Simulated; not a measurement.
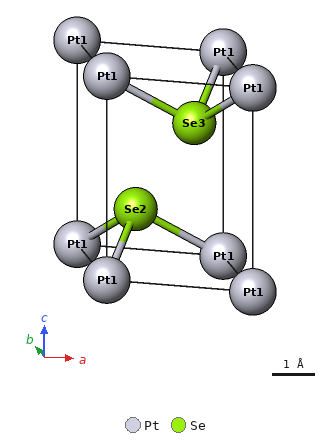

The input geometry of the first run (ball-and-stick view of the cell of the calculation, seen slightly off an axis; atoms are numbered from 1 in the order of the input). Near neighbours in the crystal (not all of them lie inside the picture): Pt has 6 Se at 2.49 Å; Se has 3 Pt at 2.49 Å.

# Two runs on PtSe$_{2}$

System: PtSe$_{2}$ (3 atoms in the cell).
Method of the first run: DFT PBE+D3(BJ), scalar-relativistic, plane waves, PAW, no spin polarisation.

The structure derives from an entry of the Crystallography Open Database. Text and figures count atoms from 1; the logs count them from 0 in places.

Input file, the first run:
```yaml
crystal:
  lattice:
    - [3.7240006046, 0.0, 0.0]
    - [-1.8620003023, 3.2250791273, 0.0]
    - [0.0, 0.0, 5.062]
  atoms:
    - { symbol: Pt, position: [0.0, 0.0, 0.0] }
    - { symbol: Se, position: [0.3333333333, 0.6666666667, 0.25] }
    - { symbol: Se, position: [0.6666666667, 0.3333333333, 0.75] }
basis:
  ecutwfc: 420
kpoints:
  mp_grid: { grid: [12, 12, 10] }
hamiltonian:
  xc: pbe
  dispersion: d3bj
scf:
  occupations: { method: gaussian, width: 0.15 }
output:
  forces: true
  stress: true
  eigenvalues: true
```

Command:
```bash
dft run input.yaml --threads 2 --pin off --max-ram 5120MiB --backend cpu --events-out ev --progress --plain --runs-dir out
```

Hardware: 2 threads of Arm Neoverse V2, 24 GiB of memory available, shared host.

Output, shortened to warnings, some set-up lines, iterations and results (the first run):
```
Basis set: ecut = 420 eV, 1205 PW (Γ), exchange–correlation on 50×50×72 points (8 copies of the dense FFT grid, shifted against one another)
Symmetry: 12 space group operations
k-points: 162 of 1440
Initial density: superposition of atomic densities (neutral atoms: chi_scale 0, normalization atom), corrected by the library's trained network
[...]
SCF iter   1: F=—  HF=-23463.686431 eV  |F-HF|=—  |Δ(HF+E_count)|=         —  Δρ=2.84e-3  dr2=3.63e-3  ethr=1.77e-3  ⟨swp⟩=5.1  Hψ=18402  notcnv=0
SCF iter   2: F=—  HF=-23463.688570 eV  |F-HF|=—  |Δ(HF+E_count)|=   2.14e-3  Δρ=1.64e-3  dr2=2.33e-3  ethr=7.25e-6  ⟨swp⟩=2.1  Hψ=9995  notcnv=0
SCF iter   3: F=—  HF=-23463.688065 eV  |F-HF|=—  |Δ(HF+E_count)|=   5.05e-4  Δρ=3.23e-4  dr2=5.90e-5  ethr=4.65e-6  ⟨swp⟩=2.0  Hψ=6211  notcnv=0
SCF iter   4: F=—  HF=-23463.688048 eV  |F-HF|=—  |Δ(HF+E_count)|=   1.76e-5  Δρ=4.13e-5  dr2=5.70e-7  ethr=1.18e-7  ⟨swp⟩=2.0  Hψ=8635  notcnv=0
SCF iter   5: F=—  HF=-23463.688049 eV  |F-HF|=—  |Δ(HF+E_count)|=   9.52e-7  Δρ=9.71e-6  dr2=1.28e-7  ethr=1.14e-9  ⟨swp⟩=3.0  Hψ=8946  notcnv=0
SCF iter   6: F=-23463.688049 eV  HF=-23463.688049 eV  |F-HF|=3.85e-9  |Δ(HF+E_count)|=   6.78e-9  Δρ=3.27e-6  dr2=5.07e-9  ethr=2.00e-10  ⟨swp⟩=6.2  Hψ=20183  notcnv=0
SCF 1 converged in 6 iterations: F = -23463.688049 eV  dr2 = 5.07e-9
SCF converged after 6 iterations
Free energy (F): -23463.688049 eV
Harris-Foulkes:  -23463.688049 eV  (|F-HF|=3.85e-9)
Internal energy: -23463.681394 eV  (E = F + TS)
E sigma→0 (E₀):  -23463.684721 eV
Entropy (-TS):   -0.006655 eV (-2.218 meV/atom)
Fermi energy:    13.330513 eV
--- Per-component energies (eV) ---
  E_band       = -958.388708
  E_kinetic    = 876.377359
  E_local      = -6791.677681  (includes V_loc(G=0)·N_el)
  E_nonlocal   = -990.503858
  E_hartree    = 3150.813145
  E_xc         = -471.388426
  E_vxc        = -500.868602  (∫ρ·V_xc dr)
  E_paw        = -13277.934819  (= ΣΔE_a)
  E_vpaw       = 146.657655  (= ΣTr[D̂ρ^β])
  E_aug_tail   = -0.000985  (compensation charges beyond the density's cutoff)
  E_ewald      = -5957.934834
  E_disp       = -1.431295  (pairwise vdW)
  E_smearing   = -0.006655  (= −TS)
  E_closure    = -0.000000  (closes the sum)
  Σ components = -23463.688049   (vs F -23463.688049, Δ=0.00e0)
--- Forces (eV/Å), atoms counted from 1 ---
  atom   1  Pt     0.00000000     0.00000000     0.00000000
  atom   2  Se     0.00000000    -0.00000000     0.59653489
  atom   3  Se    -0.00000000     0.00000000    -0.59653489
  max |Σ_I F_I| component: 4.63e-18 eV/Å
--- Stress (GPa, compression-positive) ---
        4.163095       0.000000       0.000000
        0.000000       4.163095       0.000000
        0.000000       0.000000       2.088730
  P = ⅓ Tr σ = 3.4716 GPa (34.716 kbar)
```

For the second run the input was changed thus:
```diff
+  max_iter: 100
+magnetization:
+  spin_polarized: true
+  initial_magnetization: 1
```

How does the second run compare with the first run?

The energy is the same within 0.01 meV per atom. With spin allowed, the absolute moment of the cell comes to 0.00 μB. The SCF takes 12 iterations against 6. On the same kind of shared host the second run took about 3.4 times as long. The two runs start from different initial densities, which also moves the count.

Output, shortened to warnings, some set-up lines, iterations and results (the second run):
```
WARN: the starting moments were not kept: the SCF closed with an absolute magnetisation of 5.9e-7 μB, where they sum to 1 μB in size (3 sites). That is at most 0.1 of that sum. Measured as dr2_m measures the in/out step, that magnetisation stands 2.8e-14 eV from none, at or under the dr2_threshold of 1.0e-7 eV: it is no larger than a step whose dr2_m would equal this threshold. The system may …
Basis set: ecut = 420 eV, 1205 PW (Γ), exchange–correlation on 50×50×72 points (8 copies of the dense FFT grid, shifted against one another)
Symmetry: 12 space group operations
k-points: 162 of 1440
Initial density: superposition of atomic densities (chi_scale 0.1, normalization cell)
[...]
SCF iter   1: F=—  HF=-23462.763506 eV  |F-HF|=—  |Δ(HF+E_count)|=         —  Δρ=2.64e-2 (↑2.25e-2 ↓2.64e-2)  dr2=1.02e0  dr2_m=7.19e-3  M=1.000 μB ∫|m|=1.024 μB  β_m=0.30  …
SCF iter   2: F=—  HF=-23463.381540 eV  |F-HF|=—  |Δ(HF+E_count)|=         —  Δρ=2.68e-2 (↑2.68e-2 ↓2.00e-2)  dr2=6.81e-1  dr2_m=7.22e-2  M=0.041 μB ∫|m|=0.048 μB  β_m=0.30  …
SCF iter   3: F=—  HF=-23463.517871 eV  |F-HF|=—  |Δ(HF+E_count)|=   1.36e-1  Δρ=1.95e-2 (↑1.95e-2 ↓1.51e-2)  dr2=3.67e-1  dr2_m=3.66e-2  M=0.029 μB ∫|m|=0.035 μB  β_m=0.65  …
SCF iter   4: F=—  HF=-23463.688140 eV  |F-HF|=—  |Δ(HF+E_count)|=   1.70e-1  Δρ=2.49e-3 (↑2.49e-3 ↓2.34e-3)  dr2=8.80e-3  dr2_m=1.72e-5  M=0.000 μB ∫|m|=0.003 μB  β_m=0.82  …
SCF iter   5: F=—  HF=-23463.687492 eV  |F-HF|=—  |Δ(HF+E_count)|=   6.49e-4  Δρ=4.49e-4 (↑4.33e-4 ↓4.49e-4)  dr2=5.80e-4  dr2_m=3.19e-7  M=0.000 μB ∫|m|=0.000 μB  β_m=0.91  …
SCF iter   6: F=—  HF=-23463.687953 eV  |F-HF|=—  |Δ(HF+E_count)|=   4.61e-4  Δρ=2.37e-4 (↑2.31e-4 ↓2.37e-4)  dr2=2.74e-4  dr2_m=3.15e-8  M=0.000 μB ∫|m|=0.000 μB  β_m=0.95  …
SCF iter   7: F=—  HF=-23463.688031 eV  |F-HF|=—  |Δ(HF+E_count)|=   7.84e-5  Δρ=1.14e-4 (↑1.13e-4 ↓1.14e-4)  dr2=7.88e-5  dr2_m=5.53e-9  M=0.000 μB ∫|m|=0.000 μB  β_m=0.94  …
SCF iter   8: F=—  HF=-23463.688026 eV  |F-HF|=—  |Δ(HF+E_count)|=   5.17e-6  Δρ=9.90e-5 (↑9.90e-5 ↓9.87e-5)  dr2=2.50e-5  dr2_m=6.22e-10  M=0.000 μB ∫|m|=0.000 μB  β_m=0.93  …
SCF iter   9: F=—  HF=-23463.688048 eV  |F-HF|=—  |Δ(HF+E_count)|=   2.15e-5  Δρ=3.37e-5 (↑3.36e-5 ↓3.37e-5)  dr2=3.87e-6  dr2_m=1.01e-9  M=-0.000 μB ∫|m|=0.000 μB  β_m=0.97  …
SCF iter  10: F=—  HF=-23463.688049 eV  |F-HF|=—  |Δ(HF+E_count)|=   1.11e-6  Δρ=7.73e-6 (↑7.73e-6 ↓7.50e-6)  dr2=2.73e-7  dr2_m=4.23e-11  M=-0.000 μB ∫|m|=0.000 μB  β_m=0.98 …
SCF iter  11: F=—  HF=-23463.688049 eV  |F-HF|=—  |Δ(HF+E_count)|=   9.67e-8  Δρ=2.97e-6 (↑2.96e-6 ↓2.97e-6)  dr2=4.92e-8  dr2_m=5.24e-13  M=0.000 μB ∫|m|=0.000 μB  β_m=0.99  …
SCF iter  12: F=-23463.688049 eV  HF=-23463.688049 eV  |F-HF|=3.02e-10  |Δ(HF+E_count)|=   1.33e-8  Δρ=7.41e-7 (↑7.32e-7 ↓7.41e-7)  dr2=2.36e-9  dr2_m=3.51e-13  M=0.000 μB …
SCF 1 converged in 12 iterations: F = -23463.688049 eV  dr2 = 2.36e-9
WARN: the starting moments were not kept: the SCF closed with an absolute magnetisation of 5.9e-7 μB, where they sum to 1 μB in size (3 sites). That is at most 0.1 of that sum. Measured as dr2_m measures the in/out step, that magnetisation stands 2.8e-14 eV from none, at or under the dr2_threshold …
SCF converged after 12 iterations
Magnetization: 0.0000 μB (25.0000 up, 25.0000 down)
Absolute magnetization: 0.0000 μB (∫|ρ↑−ρ↓|, with the PAW one-centre terms)
Spin contamination: 0.0000 ħ² per cell (⟨S²⟩ above its minimum at these occupations)
Per-site moments (μB) at R_I (Å): [(7.543406619226388e-8, 1.0291207112197593), (6.491212809409581e-8, 1.0291207112197593), (6.491212808932277e-8, 1.0291207112197596)]
Free energy (F): -23463.688049 eV
Harris-Foulkes:  -23463.688049 eV  (|F-HF|=3.02e-10)
Internal energy: -23463.681394 eV  (E = F + TS)
E sigma→0 (E₀):  -23463.684721 eV
Entropy (-TS):   -0.006655 eV (-2.218 meV/atom)
Fermi energy:    13.330514 eV
--- Per-component energies (eV) ---
  E_band       = -958.388438
  E_kinetic    = 876.377689
  E_local      = -6791.680250  (includes V_loc(G=0)·N_el)
  E_nonlocal   = -990.503314
  E_hartree    = 3150.815285
  E_xc         = -471.388440
  E_vxc        = -500.868626  (∫ρ·V_xc dr)
  E_paw        = -13277.935251  (= ΣΔE_a)
[...]
```

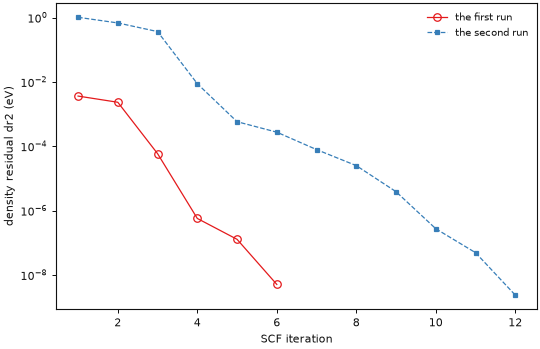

Convergence of the two runs: density residual dr2 against the SCF iteration. The first run takes 6 iterations in all, and the second run takes 12.

The two runs side by side:

```tsv
quantity	the first run	the second run
outcome	converged	converged
free energy per atom (eV)	−7821.2293	−7821.2293
energy per atom, smearing taken to zero (eV)	−7821.2282	−7821.2282
gap on the mesh (eV)	0.00	0.00
pressure (GPa)	3.47	3.47
largest force (eV/Å)	0.597	0.597
SCF iterations	6	12
irreducible k-points	162	162
plane waves at Γ	1205	1205
net moment of the cell (μB)	–	0.00
absolute moment of the cell (μB)	–	0.00
wall time (shared host)	5.3 s	18 s
```

For the first run: Spin–orbit coupling is left out, which matters for Pt. For the second run: This input holds a deliberate fault: a spin that needn't suit the system (`magnetization`). It hardly changed the energy here: the run converged to that of the sound run within 1 meV per atom. Warnings: starting moments were lost or changed.
